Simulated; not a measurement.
```yaml
crystal:
  lattice:
    - [3.13066, 0.00000, 0.00000]
    - [-1.56533, 2.71123, 0.00000]
    - [0.00000, 0.00000, 16.94619]
  atoms:
    - { symbol: W, position: [0.00000, 0.00000, 0.00000] }
    - { symbol: S, position: [0.33333, 0.66667, 0.09267] }
    - { symbol: S, position: [0.33333, 0.66667, 0.90733] }
```

Space group P-6m2; a cell that goes back to a database of computed crystals (as listed there, or changed since), not necessarily the ambient phase.

Method: Kohn-Sham DFT of a periodic cell, PBEsol with D4, built-in PAW.

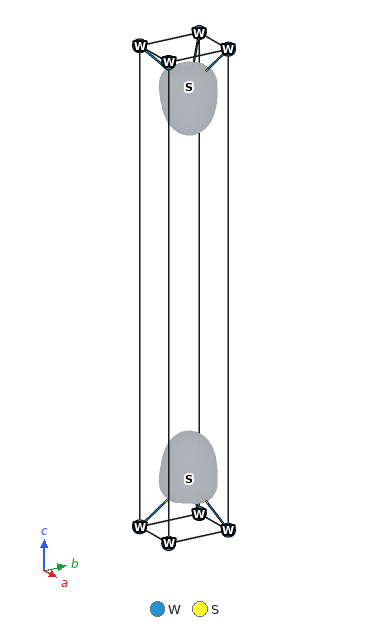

WS2. Isosurface of the electron localisation function at 0.75 (grey), seen slightly off an axis. Only the valence region is drawn (cores and ρ < 0.01 e/Å³ removed). Sticks mark near contacts.

In a PAW calculation such maps are meaningful between the atoms, not at the nuclei.

### Where are the electrons localised?

The ELF exceeds this value in two regions wrapped around S (the valence shell of each), counted in one cell of 3 atoms. Any copies at cell faces, edges or corners count once.

Values along some short contacts:
W–S (2.39 Å): the ELF peaks at about 0.85 in the valence shell of S, 0.8 Å from its nucleus, and is about 0.50 at the midpoint.

### Metal or insulator at this level of theory?

It is gapped, with a Kohn–Sham gap of 2.3 eV on the k-point mesh, an upper bound to the gap of this method.

Cost: the PBEsol+D4 cell relaxation behind this (3 atoms in its input) took 15 s (wall time) on 2 threads of Intel Xeon Platinum 8375C (Ice Lake), with a peak memory of 0.46 GiB. Launch command: `dft run input.yaml --threads 2 --pin off --max-ram 5632MiB --backend cpu --events-out ev --progress --plain --runs-dir out`. The host was shared, and the program was a development build.
